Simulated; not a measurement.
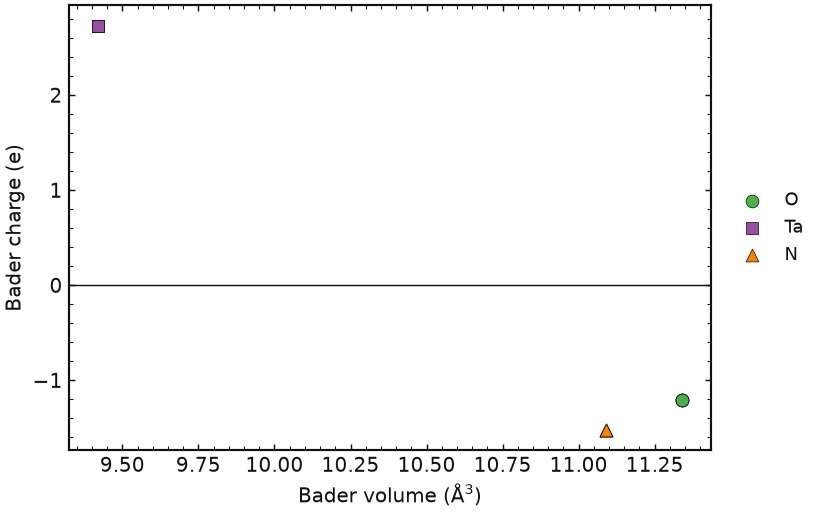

Bader charges of the atoms (positive: electrons lost), against the volumes of their basins.

Calculation on TaNO, space group P2_1/c (No. 14), 12 atoms in the cell, a database entry, rescaled.

Level of theory: DFT with PBE, PAW plane waves, no spin polarisation, 5×5×5 k mesh, 420 eV cutoff, Fermi-Dirac smearing of 0.1 eV.

### What are the charges by element?

The Bader charges are Ta +2.73 e, O −1.21 e and N −1.52 e. Summed over the cell, Ta gives up most (10.9 e) and N takes most (6.1 e).

### Which atoms take the most room?

O has the largest basins, 11.3 Å³ on average, and Ta the smallest, 9.4 Å³.

The atoms aren't at rest in this cell (largest force 1.7 eV/Å), so the relaxed material can differ. The cell is at 7 GPa in this functional. Spin-orbit coupling is left out, which matters for Ta.

The run behind this (12 atoms in its input) took 2.7 min (wall time) on one thread (processor not recorded). The program was a development build.
